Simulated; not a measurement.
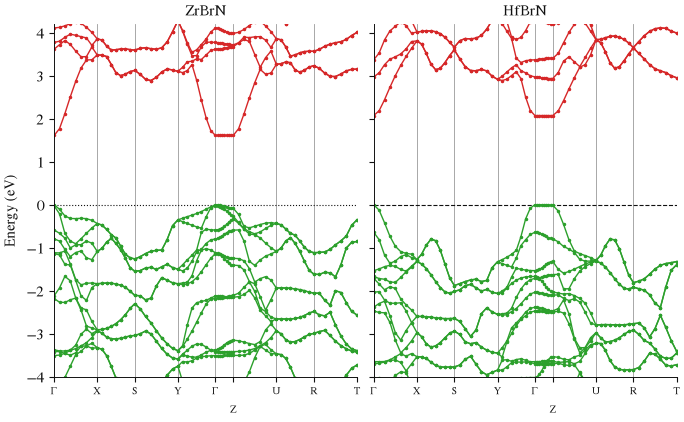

Band structures of two compounds with space group Pmmn and 6 atoms in the cell that differ in one element, each in its own cell. Zero is the valence-band top, or the Fermi level for a metal. Computed with an electronic-structure code: DFT, PBE, all-electron PAW with datasets made for the crystal, scalar-relativistic, no spin polarisation.

What does putting Hf in place of Zr do to the gap?

Answer. Gaps along the path: ZrBrN 1.61 eV (direct), at 21.4 Å³ per atom; HfBrN 2.07 eV (direct), at 21.1 Å³ per atom. Going from Zr to the heavier Hf widens the gap by 0.46 eV.

ZrBrN: the atoms aren't at rest in this cell (largest force 2.0 eV/Å), so the relaxed material can differ. HfBrN: the atoms aren't at rest in this cell (largest force 0.4 eV/Å), so the relaxed material can differ. Spin-orbit coupling is left out, which matters for Hf.

Run times: of two timed runs behind this (inputs of 6 atoms), the shorter took 44 s of wall time and the longer 97 s, on 2 threads (processor not recorded). The program was a development build.
